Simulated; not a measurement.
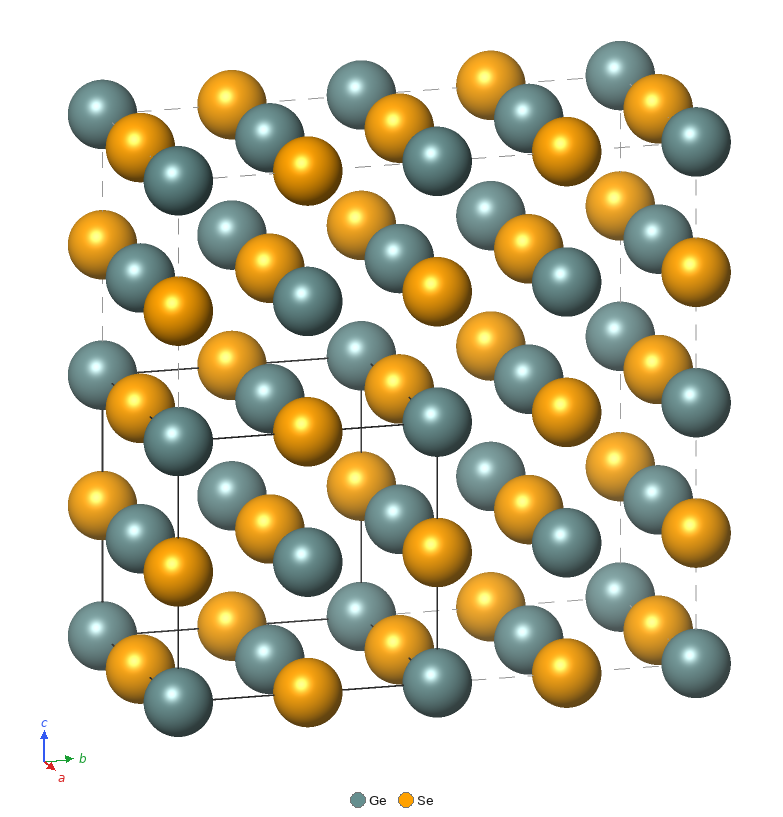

Crystal structure, spheres-only style, seen slightly off an axis. The drawing covers 1×2×2 cells, and the solid lines enclose one conventional unit cell.

GeSe, space group Fm-3m (No. 225), a = 5.52 Å, b = 5.52 Å, c = 5.52 Å, α = 90.00°, β = 90.00°, γ = 90.00°.

The calculation used DFT LDA, scalar-relativistic, plane waves, PAW, with a 420 eV plane-wave basis, k-points about 0.16 Å⁻¹ apart, Gaussian smearing of 0.01 eV, no spin polarisation.

### How large a gap does the method give, if there is one?

A semiconductor at this level, with a gap of 0.34 eV on the k-mesh (the true edges may lie between mesh points, so the gap can be somewhat smaller).

The initial geometry was a structure listed in the Materials Project. Atoms and cell were optimised with DFT LDA, scalar-relativistic, plane waves, PAW.

Timing: a run of the LDA cell relaxation behind this (2 atoms in its input) took 17 s on one thread of Arm Neoverse V1, with a peak memory of 0.36 GiB. The host was shared, and the program was a development build.
